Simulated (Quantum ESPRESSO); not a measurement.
# Te2Mo in Quantum ESPRESSO: reference runs

Reference runs on Te2Mo: the cell as given.

Program: Quantum ESPRESSO 7.5. These are calculated values, not measurements. Logs are shortened: lines on timing, memory, paths and dates and some standing lists are left out, and cuts for length are marked.

### Step 1. The structure

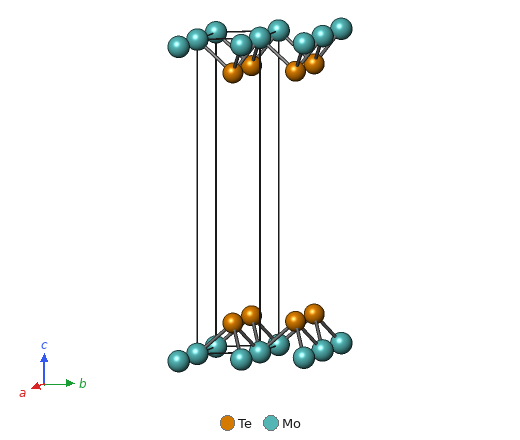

The structure, seen slightly off an axis (tellurium orange, molybdenum teal).

### Step 2. Single point, PBE

File pw.in:

```
&CONTROL
  calculation = 'scf'
  prefix = 'pwscf'
  outdir = './tmp'
  pseudo_dir = './pseudo'
  tprnfor = .true.
  tstress = .true.
  disk_io = 'low'
/
&SYSTEM
  ibrav = 0
  celldm(1) = 8
  nat = 3
  ntyp = 2
  ecutwfc = 60
  ecutrho = 440
  nbnd = 20
  occupations = 'smearing'
  smearing = 'fd'
  degauss = 0.00367493
/
&ELECTRONS
  conv_thr = 6d-10
  electron_maxstep = 120
  mixing_beta = 0.5
/
ATOMIC_SPECIES
Te   127.6000 Te_pbe_v1.uspp.F.UPF
Mo    95.9500 Mo_ONCV_PBE-1.0.oncvpsp.upf
CELL_PARAMETERS alat
  0.8409831197957   0.0000000000000   0.0000000000000
 -0.4204915598979   0.7283127458944   0.0000000000000
  0.0000000000000   0.0000000000000   4.1394587339883
ATOMIC_POSITIONS crystal
Te     0.3333333333    0.6666666667    0.1021445500
Te     0.3333333333    0.6666666667    0.8978554500
Mo     0.0000000000    0.0000000000    0.0000000000
K_POINTS automatic
9 9 2 0 0 0
```

File pp_density.in:

```
&INPUTPP
  prefix = 'pwscf'
  outdir = './tmp'
  filplot = 'density.dat'
  plot_num = 0
/
&PLOT
  nfile = 1
  filepp(1) = 'density.dat'
  iflag = 3
  output_format = 6
  fileout = 'density.cube'
/
```

File pp_potential.in:

```
&INPUTPP
  prefix = 'pwscf'
  outdir = './tmp'
  filplot = 'potential.dat'
  plot_num = 11
/
&PLOT
  nfile = 1
  filepp(1) = 'potential.dat'
  iflag = 3
  output_format = 6
  fileout = 'potential.cube'
/
```

Potentials or basis: SSSP 1.3 efficiency PBE.

The run is started by

```sh
OMP_NUM_THREADS=1 mpirun -n 2 pw.x -nk 2 -in pw.in > pw.out
OMP_NUM_THREADS=1 mpirun -n 1 pp.x -in pp_density.in > pp_density.out
OMP_NUM_THREADS=1 mpirun -n 1 pp.x -in pp_potential.in > pp_potential.out
```

pw.out:

```text
This program is part of the open-source Quantum ESPRESSO suite
     for quantum simulation of materials; please cite
[... 6 lines left out ...]
     using ibrav=0 with symmetry is DISCOURAGED, use correct ibrav instead

     K-points division:     npool     =       2
     Subspace diagonalization in iterative solution of the eigenvalue problem:
     a serial algorithm will be used

     G-vector sticks info
     --------------------
     sticks:   dense  smooth     PW     G-vecs:    dense   smooth      PW
     Sum        1369     745    211               202397    81559   12815

     Using Slab Decomposition

     bravais-lattice index     =            0
     lattice parameter (alat)  =       8.0000  a.u.
     unit-cell volume          =    1298.1316 (a.u.)^3
     number of atoms/cell      =            3
     number of atomic types    =            2
     number of electrons       =        26.00
     number of Kohn-Sham states=           20
     kinetic-energy cutoff     =      60.0000  Ry
     charge density cutoff     =     440.0000  Ry
     scf convergence threshold =      6.0E-10
     mixing beta               =       0.5000
     number of iterations used =            8  plain     mixing
     Exchange-correlation= PBE
                           (   1   4   3   4   0   0   0)

     celldm(1)=   8.000000  celldm(2)=   0.000000  celldm(3)=   0.000000
     celldm(4)=   0.000000  celldm(5)=   0.000000  celldm(6)=   0.000000

     crystal axes: (cart. coord. in units of alat)
               a(1) = (   0.840983   0.000000   0.000000 )
               a(2) = (  -0.420492   0.728313   0.000000 )
               a(3) = (   0.000000   0.000000   4.139459 )

     reciprocal axes: (cart. coord. in units 2 pi/alat)
               b(1) = (  1.189085  0.686518 -0.000000 )
               b(2) = (  0.000000  1.373037  0.000000 )
               b(3) = (  0.000000 -0.000000  0.241577 )

     PseudoPot. # 1 for Te read from file:
     Te_pbe_v1.uspp.F.UPF
     Pseudo is Ultrasoft + core correction, Zval =  6.0
     Generated by new atomic code, or converted to UPF format
     Using radial grid of  891 points,  5 beta functions with:
                l(1) =   0
                l(2) =   0
                l(3) =   1
                l(4) =   1
                l(5) =   2
     Q(r) pseudized with  6 coefficients,  rinner =    1.800   1.800   1.800
                                                       1.800   1.800

     PseudoPot. # 2 for Mo read from file:
     Mo_ONCV_PBE-1.0.oncvpsp.upf
     Pseudo is Norm-conserving, Zval = 14.0
     Generated using ONCVPSP code by D. R. Hamann
     Using radial grid of 1526 points,  6 beta functions with:
                l(1) =   0
                l(2) =   0
                l(3) =   1
                l(4) =   1
                l(5) =   2
                l(6) =   2

     atomic species   valence    mass     pseudopotential
     Te                6.00   127.60000     Te( 1.00)
     Mo               14.00    95.95000     Mo( 1.00)

     12 Sym. Ops. (no inversion) found

   Cartesian axes

     site n.     atom                  positions (alat units)
         1        Te     tau(   1) = (  -0.0000000   0.4855418   0.4228231  )
         2        Te     tau(   2) = (  -0.0000000   0.4855418   3.7166356  )
         3        Mo     tau(   3) = (   0.0000000   0.0000000   0.0000000  )

     number of k points=    24  Fermi-Dirac smearing, width (Ry)=  0.0037
                       cart. coord. in units 2pi/alat
        k(    1) = (   0.0000000   0.0000000   0.0000000), wk =   0.0123457
        k(    2) = (   0.0000000   0.0000000  -0.1207887), wk =   0.0123457
        k(    3) = (   0.0000000   0.1525596   0.0000000), wk =   0.0740741
        k(    4) = (   0.0000000   0.1525596  -0.1207887), wk =   0.0740741
        k(    5) = (   0.0000000   0.3051192   0.0000000), wk =   0.0740741
        k(    6) = (   0.0000000   0.3051192  -0.1207887), wk =   0.0740741
[... 16 lines left out ...]
        k(   23) = (   0.3963615   0.6865183   0.0000000), wk =   0.0246914
        k(   24) = (   0.3963615   0.6865183  -0.1207887), wk =   0.0246914

     Dense  grid:   202397 G-vectors     FFT dimensions: (  45,  45, 225)

     Smooth grid:    81559 G-vectors     FFT dimensions: (  36,  36, 180)

     Initial potential from superposition of free atoms

     starting charge      25.9986, renormalised to      26.0000

     negative rho (up, down):  9.512E-04 0.000E+00
     Starting wfcs are   18 randomized atomic wfcs +    2 random wfcs

     Self-consistent Calculation

     iteration #  1     ecut=    60.00 Ry     beta= 0.50
     Davidson diagonalization with overlap
     ethr =  1.00E-02,  avg # of iterations =  5.7

     negative rho (up, down):  4.322E-04 0.000E+00

     total energy              =    -189.87976239 Ry
     estimated scf accuracy    <       0.56342157 Ry

     iteration #  2     ecut=    60.00 Ry     beta= 0.50
     Davidson diagonalization with overlap
     ethr =  2.17E-03,  avg # of iterations =  5.6

     total energy              =    -189.70535332 Ry
     estimated scf accuracy    <       4.56753503 Ry

     iteration #  3     ecut=    60.00 Ry     beta= 0.50
     Davidson diagonalization with overlap
     ethr =  2.17E-03,  avg # of iterations =  2.5
[... 70 lines left out ...]
     iteration # 12     ecut=    60.00 Ry     beta= 0.50
     Davidson diagonalization with overlap
     ethr =  9.77E-12,  avg # of iterations =  3.5

     negative rho (up, down):  9.938E-08 0.000E+00

     total energy              =    -190.19439795 Ry
     estimated scf accuracy    <          7.0E-10 Ry

     iteration # 13     ecut=    60.00 Ry     beta= 0.50
     Davidson diagonalization with overlap
     ethr =  2.70E-12,  avg # of iterations =  2.3

     negative rho (up, down):  5.944E-08 0.000E+00

     End of self-consistent calculation

          k = 0.0000 0.0000 0.0000 ( 10191 PWs)   bands (ev):

   -59.8564 -33.9905 -33.8971 -33.8971 -11.7093 -10.7345  -4.0868  -0.8446
    -0.8446  -0.7818  -0.0491  -0.0491   0.4850   3.9081   3.9081   4.1839
     4.1839   5.0260   5.5081   6.3541

          k = 0.0000 0.0000-0.1208 ( 10174 PWs)   bands (ev):

   -59.8564 -33.9905 -33.8971 -33.8971 -11.7093 -10.7345  -4.0868  -0.8446
    -0.8446  -0.7818  -0.0491  -0.0491   0.4851   3.9081   3.9081   4.1839
     4.1839   5.1617   5.2563   6.7730

          k = 0.0000 0.1526 0.0000 ( 10215 PWs)   bands (ev):

   -59.8554 -33.9876 -33.9106 -33.9003 -11.5450 -10.6216  -3.9081  -1.2168
    -1.1236  -0.7086  -0.2680   0.0895   0.4547   3.3290   3.3635   3.8418
     4.0583   5.2809   5.7119   6.6322
[... 115 lines left out ...]
          k = 0.3964 0.6865 0.0000 ( 10206 PWs)   bands (ev):

   -59.8471 -33.9845 -33.9690 -33.9630  -9.5168  -9.2554  -3.6255  -3.4814
    -2.9224  -2.0821  -2.0428  -0.8215   0.8820   1.9293   2.7623   3.3735
     4.9192   5.8992   6.0324   8.2379

          k = 0.3964 0.6865-0.1208 ( 10194 PWs)   bands (ev):

   -59.8471 -33.9845 -33.9690 -33.9630  -9.5168  -9.2554  -3.6255  -3.4814
    -2.9224  -2.0821  -2.0428  -0.8215   0.8820   1.9293   2.7623   3.3736
     4.9191   5.8992   6.0324   8.2358

     the Fermi energy is     1.4074 ev

!    total energy              =    -190.19439795 Ry
     estimated scf accuracy    <          3.0E-11 Ry
     smearing contrib. (-TS)   =      -0.00000013 Ry
     internal energy E=F+TS    =    -190.19439782 Ry

     The total energy is F=E-TS. E is the sum of the following terms:
     one-electron contribution =    -695.90421462 Ry
     hartree contribution      =     349.40686081 Ry
     xc contribution           =     -44.59680387 Ry
     ewald contribution        =     200.89975986 Ry

     convergence has been achieved in  13 iterations

     negative rho (up, down):  5.944E-08 0.000E+00

     Forces acting on atoms (cartesian axes, Ry/au):

     atom    1 type  1   force =     0.00000000    0.00000000    0.01275557
     atom    2 type  1   force =    -0.00000000   -0.00000000   -0.01275557
     atom    3 type  2   force =     0.00000000    0.00000000    0.00000000

     Total force =     0.018039     Total SCF correction =     0.000004

     Computing stress (Cartesian axis) and pressure

     negative rho (up, down):  5.944E-08 0.000E+00
          total   stress  (Ry/bohr**3)                   (kbar)     P=        6.35
   0.00003169   0.00000000   0.00000000            4.66        0.00        0.00
   0.00000000   0.00003169  -0.00000000            0.00        4.66       -0.00
   0.00000000  -0.00000000   0.00006612            0.00       -0.00        9.73

=------------------------------------------------------------------------------=
   JOB DONE.
=------------------------------------------------------------------------------=
```

Run time: 51 s. Hardware: 2 MPI ranks of Intel Xeon 6975P-C (Granite Rapids), shared host; peak memory 0.72 GiB.

Results:

| Property | Result |
| --- | --- |
| Free energy | -2587.7266 eV |
| Largest force | 0.328 eV/Å |
| Band gap on the k mesh | 1.05 eV, direct |

Forces in eV/Å, atoms in the order of the input:
```
Te   0.000  0.000  0.328
Te   0.000  0.000 -0.328
Mo   0.000  0.000  0.000
```

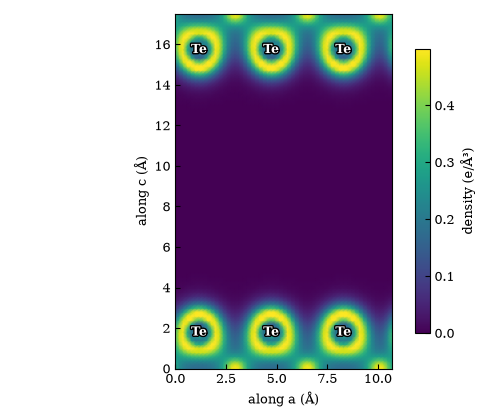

Electron density as the program wrote it (valence pseudo-density) in the ac plane at y = 0.667 (fractional), which holds Te.

Caveat: spin-orbit coupling is left out, which moves the levels of the heavy elements.
